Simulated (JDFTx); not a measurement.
## A series of single points on BaO

System: BaO (Fm-3m, 2 atoms in the cell).
Method: Kohn-Sham DFT of a periodic cell, PBE, PseudoDojo-SR-PBE-0.5-standard, no spin polarisation (JDFTx 1.7.0 (patched build)).

The 6 runs differ only in the geometry, by an even scaling of the cell at fixed fractional positions. The structure derives from an entry of the Crystallography Open Database.

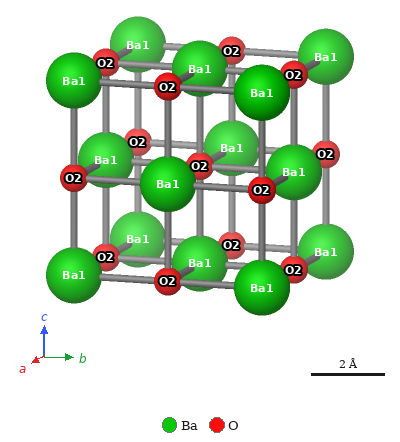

Figure 1. The structure of run 4 (ball-and-stick view of the cell 4 times as large as that of the calculation, set on its symmetry axes, seen slightly off an axis; atoms are numbered from 1 in the order of the input). An atom can appear more than once, as a periodic image.

**Input of run 4**
```
lattice \
    0.0000000000     5.1967468427     5.1967468427 \
    5.1967468427     0.0000000000     5.1967468427 \
    5.1967468427     5.1967468427     0.0000000000
coords-type Lattice
ion Ba     0.0000000000     0.0000000000     0.0000000000 1
ion O      0.5000000000     0.5000000000     0.5000000000 1

ion-species pseudo/Ba.upf
ion-species pseudo/O.upf
elec-cutoff 42 336
elec-ex-corr gga-PBE
kpoint-folding 8 8 8
elec-smearing Fermi 0.0018374661
elec-n-bands 14
electronic-SCF nIterations 100 energyDiffThreshold 1e-09
electronic-minimize nIterations 30 energyDiffThreshold 1e-7
forces-output-coords Cartesian

dump-name run.$VAR
dump End Ecomponents EigStats BandEigs Kpoints Forces Stress
```

Command:
```bash
jdftx -c 1 -i BaO.in -o BaO.out
```

Lattice vectors (Å) and fractional positions of run 4:
```
   0.000000    2.750000    2.750000
   2.750000    0.000000    2.750000
   2.750000    2.750000    0.000000
Ba  0.000000  0.000000  0.000000
O   0.500000  0.500000  0.500000
```

Run 3 differs from it as follows:
```diff
-    0.0000000000     5.1967468427     5.1967468427 \
-    5.1967468427     0.0000000000     5.1967468427 \
-    5.1967468427     5.1967468427     0.0000000000
+    0.0000000000     5.1618682961     5.1618682961 \
+    5.1618682961     0.0000000000     5.1618682961 \
+    5.1618682961     5.1618682961     0.0000000000
```

**Results, with one run withheld**

```csv
run,volume per atom (Å³),"free energy per atom, from the lowest run given (meV)",pressure (GPa),gap on the mesh (eV)
1,19.549,50.08,8.61,1.74
2,19.965,30.52,6.47,1.83
3,20.381,?,?,?
4,20.797,6.72,2.80,1.98
5,21.213,1.45,1.26,2.05
6,21.629,0.00,−0.14,2.11
```

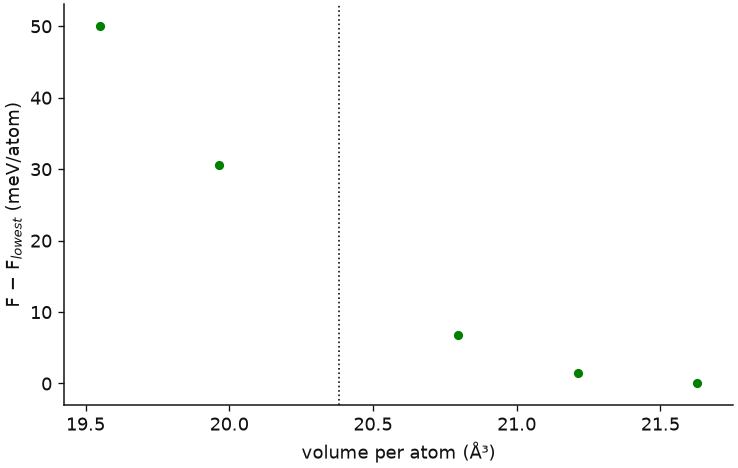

Figure 2. Free energy per atom of the runs given; the dotted line marks run 3.

What should run 3 give?

A cubic polynomial in V^(−2/3) (the Birch–Murnaghan form), fitted to the 5 runs given, misses them by under 0.01 meV per atom. With x = V^(−2/3) − 0.13304 Å⁻², it reads F = 10.504 + 5198.7 x + 6.4787e+05 x² + 1.3701e+06 x³ (meV per atom). At run 3 it gives 16.25 meV per atom, and the run itself gives 16.25. The slope of the fit gives a pressure −dF/dV of 4.55 GPa there, and the run prints 4.54 GPa. The fit has its minimum at 21.589 Å³ per atom, where V d²F/dV² gives 69.3 GPa: the bulk modulus at this level, since symmetry fixes the shape and the positions. The gap on the mesh goes, without turning, from 1.74 eV in run 1 to 2.11 eV in run 6; run 3 has 1.91 eV. These are gaps of this functional on this mesh, which can miss the band edges; they aren't the measured gap.

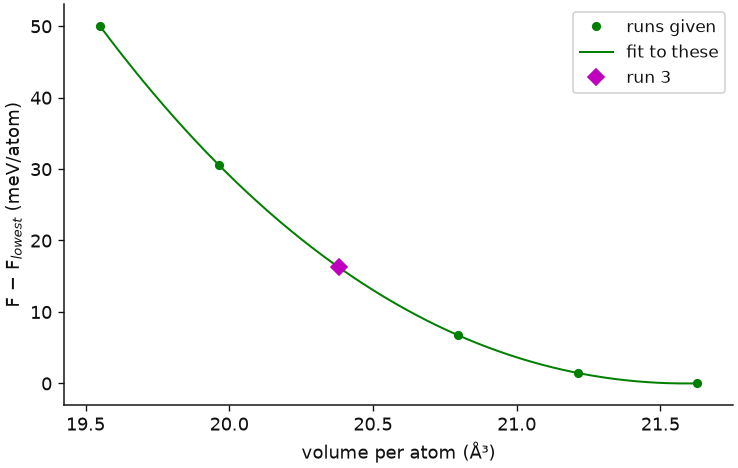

Figure 3. The fit and the withheld run.

**Some lines of the output (run 3)**
```
[...]
unit cell volume = 275.075
     Etot =      -41.8148834324692942
        F =      -41.8148834324759022
	HOMO-LUMO gap: +0.070119
	Optical gap  : +0.070119 at state 20 ( [ +0.000000 +0.500000 +0.500000 ] spin 0 )
```

Time and hardware: 6 timed runs behind this (PBE equation of state; inputs of 2 atoms) took 4.4 to 4.7 min of wall time each (median 4.5 min), on one thread of Arm Neoverse V1. The hosts were shared with other jobs.
